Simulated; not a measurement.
## Two runs on ZnAu

System: ZnAu (Pm-3m, 2 atoms in the cell).
Method of the first run: DFT, PBEsol, PAW with the program's default frozen-core files, scalar-relativistic; relaxation of cell and atoms, no spin polarisation.

The structure derives from an entry of the Crystallography Open Database. Text and figures count atoms from 1; the logs count them from 0 in places.

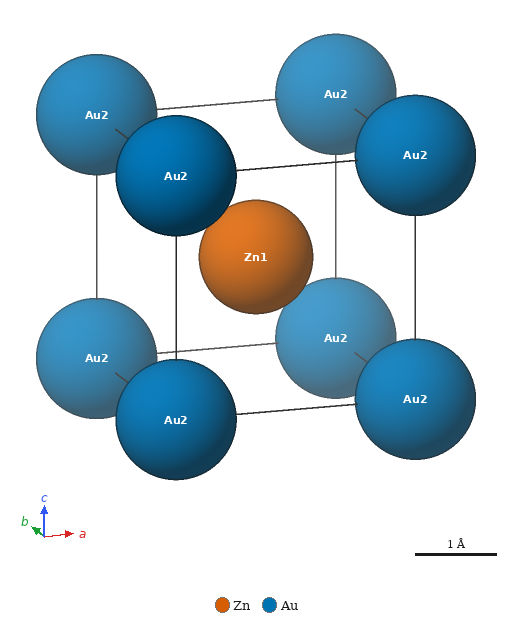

Figure 1. The structure as given in the input (spheres-only view of the cell of the calculation, seen slightly off an axis; atoms are numbered from 1 in the order of the input).

**Input, the first run**
```yaml
crystal:
  lattice:
    - [3.147, 0.0, 0.0]
    - [0.0, 3.147, 0.0]
    - [0.0, 0.0, 3.147]
  atoms:
    - { symbol: Zn, position: [0.5, 0.5, 0.5] }
    - { symbol: Au, position: [0.0, 0.0, 0.0] }
kpoints:
  mp_grid: { grid: [16, 16, 16] }
scf:
  occupations: { method: fermi_dirac, width: 0.05 }
hamiltonian:
  xc: pbesol
  pseudopotentials: { kind: paw }
relax:
  f_tol: 0.002
  max_steps: 80
  cell: {}
output:
  forces: true
  stress: true
```

Launched with:
```bash
dft run input.yaml --threads 1 --pin off --max-ram 2048MiB --backend cpu --events-out ev --progress --plain --runs-dir out
```

Hardware: 1 thread of Arm Neoverse V2, 24 GiB of memory available, shared host.

**Output, shortened to warnings, some set-up lines, iterations and results (the first run)**
```
Basis set: ecut = 420 eV, 619 PW (Γ), exchange–correlation on 48×48×48 points (8 copies of the dense FFT grid, shifted against one another)
Symmetry: 48 space group operations
k-points: 165 of 4096
Initial density: superposition of atomic densities (neutral atoms: chi_scale 0, normalization atom), corrected by the library's trained network
[...]
SCF iter   1: F=—  HF=-16288.452962 eV  |F-HF|=—  |Δ(HF+E_count)|=         —  Δρ=4.91e-3  dr2=4.65e-3  ethr=1.77e-3  ⟨swp⟩=5.4  Hψ=13961  notcnv=0
SCF iter   2: F=—  HF=-16288.452727 eV  |F-HF|=—  |Δ(HF+E_count)|=   2.35e-4  Δρ=1.43e-3  dr2=4.57e-4  ethr=1.50e-5  ⟨swp⟩=2.0  Hψ=7023  notcnv=0  defer=33
SCF iter   3: F=—  HF=-16288.452583 eV  |F-HF|=—  |Δ(HF+E_count)|=   1.44e-4  Δρ=1.22e-3  dr2=3.46e-4  ethr=1.47e-6  ⟨swp⟩=2.0  Hψ=5142  notcnv=0  defer=33
SCF iter   4: F=—  HF=-16288.452491 eV  |F-HF|=—  |Δ(HF+E_count)|=   9.18e-5  Δρ=3.75e-4  dr2=1.77e-5  ethr=1.12e-6  ⟨swp⟩=2.0  Hψ=4924  notcnv=0  defer=33
SCF iter   5: F=—  HF=-16288.452489 eV  |F-HF|=—  |Δ(HF+E_count)|=   2.11e-6  Δρ=8.09e-5  dr2=4.68e-7  ethr=5.72e-8  ⟨swp⟩=2.0  Hψ=5134  notcnv=0  defer=33
[... 27 lines ...]
SCF iter   4: F=—  HF=-16288.456868 eV  |F-HF|=—  |Δ(HF+E_count)|=   2.37e-8  Δρ=4.43e-6  dr2=6.63e-9  ethr=1.06e-10  ⟨swp⟩=2.0  Hψ=5147  notcnv=0
SCF iter   5: F=—  HF=-16288.456868 eV  |F-HF|=—  |Δ(HF+E_count)|=   1.67e-9  Δρ=1.05e-6  dr2=1.26e-10  ethr=2.14e-11  ⟨swp⟩=2.0  Hψ=4168  notcnv=0
SCF iter   6: F=-16288.456868 eV  HF=-16288.456868 eV  |F-HF|=0.00e0  |Δ(HF+E_count)|=  4.37e-11  Δρ=7.69e-8  dr2=7.80e-13  ethr=1.00e-12  ⟨swp⟩=4.3  Hψ=14815  notcnv=0
SCF 5 converged in 6 iterations: F = -16288.456868 eV  dr2 = 7.80e-13
relax step   5: F+E_penalty+E_count = -16288.45686756 eV  Δ(F+E_penalty+E_count) = +3.013e-4 eV  max|allowed force component| = 2.104e-30 eV/Å  Δτ_max = 0.0000 Å  P = +0.001 …
basis re-selected at this cell: Δ(F+E_penalty+E_count) = +3.013e-4 eV, ΔP = +0.003 GPa vs the last step (what re-selecting the basis moved, of the pressure what is left beyond the Pulay correction that the steps carried, after the strain that the cell walked since its last selection, with what the …
SCF converged after 6 iterations
Free energy (F): -16288.456868 eV
Harris-Foulkes:  -16288.456868 eV  (|F-HF|=0.00e0)
Internal energy: -16288.453200 eV  (E = F + TS)
E sigma→0 (E₀):  -16288.455034 eV
Entropy (-TS):   -0.003667 eV (-1.834 meV/atom)
Fermi energy:    17.280415 eV
--- Per-component energies (eV) ---
  E_band       = -161.206219
  E_kinetic    = 736.767475
  E_local      = -3214.861863  (includes V_loc(G=0)·N_el)
  E_nonlocal   = 690.412731
  E_hartree    = 1356.621458
  E_xc         = -363.535168
  E_vxc        = -328.827630  (∫ρ·V_xc dr)
  E_paw        = -11355.333751  (= ΣΔE_a)
  E_vpaw       = -757.940789  (= ΣTr[D̂ρ^β])
  E_aug_tail   = 0.000936  (compensation charges beyond the density's cutoff)
  E_ewald      = -4139.631853
  E_core_change = 1.106834  (= ΣΔE_core)
  E_smearing   = -0.003667  (= −TS)
  E_closure    = -0.000000  (closes the sum)
  Σ components = -16288.456868   (vs F -16288.456868, Δ=0.00e0)
--- Forces (eV/Å), atoms counted from 1 ---
  atom   1  Zn    -0.00000000     0.00000000    -0.00000000
  atom   2  Au    -0.00000000     0.00000000    -0.00000000
  max |Σ_I F_I| component: 4.73e-30 eV/Å
--- Stress (GPa, compression-positive) ---
        0.001459      -0.000000      -0.000000
       -0.000000       0.001459       0.000000
       -0.000000       0.000000       0.001459
  P = ⅓ Tr σ = 0.0015 GPa (0.015 kbar)
--- Relaxed structure (4 steps of the walk, 4 accepted, 1 SCFs on fresh bases) ---
  F+E_penalty+E_count = -16288.45686756 eV   max|allowed force component| = 2.104e-30 eV/Å   (the final SCF, on the basis selected at the relaxed cell)
  cell:  # Å, volume = 30.6073 Å³
    - [3.128058597179255, 4.493836536903551e-34, 0.0]
    - [1.925929944387236e-34, 3.1280585971792556, -4.81482486096809e-35]
    - [1.925929944387236e-34, -4.81482486096809e-35, 3.1280585971792556]
  atoms:
    - { symbol: Zn, position: [0.5, 0.5000000000000001, 0.5000000000000001] }
    - { symbol: Au, position: [-1.2239783567762028e-34, 1.306851891349076e-35, 7.649864729850216e-36] }
```

The input of the second run differs as follows (lines with − go, lines with + come):
```diff
-    - { symbol: Zn, position: [0.5, 0.5, 0.5] }
-    - { symbol: Au, position: [0.0, 0.0, 0.0] }
+    - { symbol: Zn, position: [0.5, 0.5, 0.5], spin: -4.0 }
+    - { symbol: Au, position: [0.0, 0.0, 0.0], spin: -2.0 }
+basis:
+  ecutrho_ratio: 8
+magnetization:
+  spin_polarized: true
```

What does this change do to the results?

With the same functional and potentials, the second run lies 0.05 meV per atom higher (other lines of the input change too). With spin allowed, the absolute moment of the cell comes to 0.00 μB. The SCF takes 43 iterations over all geometry steps against 27. On the same kind of shared host the second run took about 2.8 times as long. The two runs start from different initial densities, which also moves the count.

**Output, shortened to warnings, some set-up lines, iterations and results (the second run)**
```
WARN: the starting moments were not kept: the SCF closed with an absolute magnetisation of 1.2e-6 μB, where they sum to 6 μB in size (2 sites). That is at most 0.1 of that sum. Measured as dr2_m measures the in/out step, that magnetisation stands 1.9e-13 eV from none, at or under the dr2_threshold of 1.0e-7 eV: it is no larger than a step whose dr2_m would equal this threshold. The system may …
Basis set: ecut = 420 eV, 619 PW (Γ), exchange–correlation on 60×60×60 points (8 copies of the dense FFT grid, shifted against one another)
Symmetry: 48 space group operations
k-points: 165 of 4096
Initial density: superposition of atomic densities (chi_scale 0.1, normalization cell, long waves kept (reshape's long-wave potential 0.00 eV rms))
[...]
SCF iter   1: F=—  HF=-16287.726015 eV  |F-HF|=—  |Δ(HF+E_count)|=         —  Δρ=3.63e-1 (↑3.63e-1 ↓3.28e-1)  dr2=1.12e1  dr2_m=3.23e1  M=-0.449 μB ∫|m|=0.453 μB  β_m=0.30  …
SCF iter   2: F=—  HF=-16287.546515 eV  |F-HF|=—  |Δ(HF+E_count)|=   1.80e-1  Δρ=2.48e-1 (↑2.48e-1 ↓2.34e-1)  dr2=3.24e0  dr2_m=1.61e1  M=-0.245 μB ∫|m|=0.249 μB  β_m=0.30  …
SCF iter   3: F=—  HF=-16287.559191 eV  |F-HF|=—  |Δ(HF+E_count)|=   1.27e-2  Δρ=1.70e-1 (↑1.70e-1 ↓1.67e-1)  dr2=1.05e-1  dr2_m=8.10e0  M=-0.136 μB ∫|m|=0.141 μB  β_m=0.30  …
SCF iter   4: F=—  HF=-16287.992213 eV  |F-HF|=—  |Δ(HF+E_count)|=   4.33e-1  Δρ=1.20e-1 (↑1.20e-1 ↓1.19e-1)  dr2=4.40e-2  dr2_m=4.08e0  M=-0.099 μB ∫|m|=0.102 μB  β_m=0.30  …
SCF iter   5: F=—  HF=-16288.214208 eV  |F-HF|=—  |Δ(HF+E_count)|=   2.22e-1  Δρ=8.59e-2 (↑8.44e-2 ↓8.59e-2)  dr2=1.65e-3  dr2_m=2.07e0  M=-0.071 μB ∫|m|=0.074 μB  β_m=0.30  …
[... 43 lines ...]
SCF iter   4: F=—  HF=-16288.456761 eV  |F-HF|=—  |Δ(HF+E_count)|=   2.06e-8  Δρ=1.77e-6 (↑1.77e-6 ↓1.74e-6)  dr2=2.86e-9  dr2_m=6.89e-13  M=-0.000 μB ∫|m|=0.000 μB  β_m=0.40 …
SCF iter   5: F=—  HF=-16288.456761 eV  |F-HF|=—  |Δ(HF+E_count)|=  4.58e-10  Δρ=6.03e-7 (↑6.03e-7 ↓5.75e-7)  dr2=1.67e-10  dr2_m=3.75e-13  M=-0.000 μB ∫|m|=0.000 μB  …
SCF iter   6: F=-16288.456761 eV  HF=-16288.456761 eV  |F-HF|=1.82e-12  |Δ(HF+E_count)|=  6.18e-11  Δρ=4.13e-8 (↑4.13e-8 ↓3.80e-8)  dr2=7.90e-13  dr2_m=2.14e-14  M=-0.000 μB …
SCF 5 converged in 6 iterations: F = -16288.456761 eV  dr2 = 7.90e-13
relax step   5: F+E_penalty+E_count = -16288.45676075 eV  Δ(F+E_penalty+E_count) = +3.007e-4 eV  max|allowed force component| = 1.052e-30 eV/Å  Δτ_max = 0.0000 Å  P = +0.001 …
basis re-selected at this cell: Δ(F+E_penalty+E_count) = +3.007e-4 eV, ΔP = +0.003 GPa vs the last step (what re-selecting the basis moved, of the pressure what is left beyond the Pulay correction that the steps carried, after the strain that the cell walked since its last selection, with what the …
SCF converged after 6 iterations
Magnetization: -0.0000 μB (15.5000 up, 15.5000 down)
Absolute magnetization: 0.0000 μB (∫|ρ↑−ρ↓|, with the PAW one-centre terms)
Spin contamination: 0.0000 ħ² per cell (⟨S²⟩ above its minimum at these occupations)
Per-site moments (μB) at R_I (Å): [(-1.3592882851609352e-8, 1.1174531100471687), (1.5097173271363242e-8, 1.1174531100471687)]
Free energy (F): -16288.456761 eV
Harris-Foulkes:  -16288.456761 eV  (|F-HF|=1.82e-12)
Internal energy: -16288.453094 eV  (E = F + TS)
E sigma→0 (E₀):  -16288.454927 eV
Entropy (-TS):   -0.003667 eV (-1.834 meV/atom)
Fermi energy:    17.280442 eV
--- Per-component energies (eV) ---
  E_band       = -161.205549
  E_kinetic    = 736.767518
  E_local      = -3214.858326  (includes V_loc(G=0)·N_el)
  E_nonlocal   = 690.412616
  E_hartree    = 1356.620535
  E_xc         = -363.535208
  E_vxc        = -328.827683  (∫ρ·V_xc dr)
  E_paw        = -11355.333685  (= ΣΔE_a)
  E_vpaw       = -757.940711  (= ΣTr[D̂ρ^β])
  E_aug_tail   = -0.000037  (compensation charges beyond the density's cutoff)
  E_ewald      = -4139.633340
  E_core_change = 1.106834  (= ΣΔE_core)
  E_smearing   = -0.003667  (= −TS)
  E_closure    = 0.000000  (closes the sum)
  Σ components = -16288.456761   (vs F -16288.456761, Δ=0.00e0)
--- Forces (eV/Å), atoms counted from 1 ---
  atom   1  Zn     0.00000000    -0.00000000     0.00000000
  atom   2  Au     0.00000000    -0.00000000     0.00000000
  max |Σ_I F_I| component: 2.10e-30 eV/Å
--- Stress (GPa, compression-positive) ---
        0.001424      -0.000000      -0.000000
       -0.000000       0.001424      -0.000000
       -0.000000      -0.000000       0.001424
  P = ⅓ Tr σ = 0.0014 GPa (0.014 kbar)
--- Relaxed structure (4 steps of the walk, 4 accepted, 1 SCFs on fresh bases) ---
  F+E_penalty+E_count = -16288.45676075 eV   max|allowed force component| = 1.052e-30 eV/Å   (the final SCF, on the basis selected at the relaxed cell)
  cell:  # Å, volume = 30.6072 Å³
[...]
```

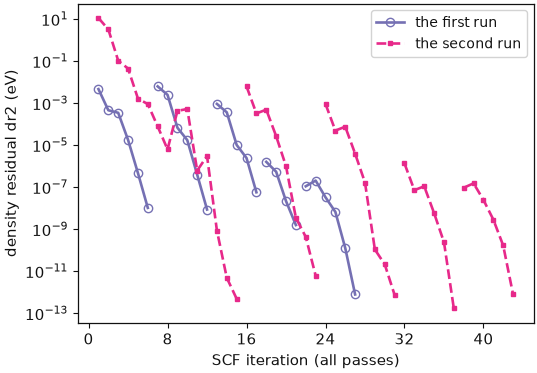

Figure 2. Convergence of the two runs: density residual dr2 against the SCF iteration. A break in a curve parts two SCF passes. The first run takes 27 iterations in all, and the second run takes 43.

**The two runs side by side**

| quantity | the first run | the second run |
| --- | --- | --- |
| outcome | converged | converged |
| free energy per atom (eV) | −8144.2284 | −8144.2284 |
| energy per atom, smearing taken to zero (eV) | −8144.2275 | −8144.2275 |
| pressure (GPa) | 0.00 | 0.00 |
| largest force (eV/Å) | 0.000 | 0.000 |
| SCF iterations | 27 | 43 |
| irreducible k-points | 165 | 165 |
| net moment of the cell (μB) | – | 0.00 |
| absolute moment of the cell (μB) | – | 0.00 |
| wall time (shared host) | 21 s | 61 s |

For both runs: Spin–orbit coupling is left out, which matters for Au. For the second run: Warnings: starting moments were lost or changed.
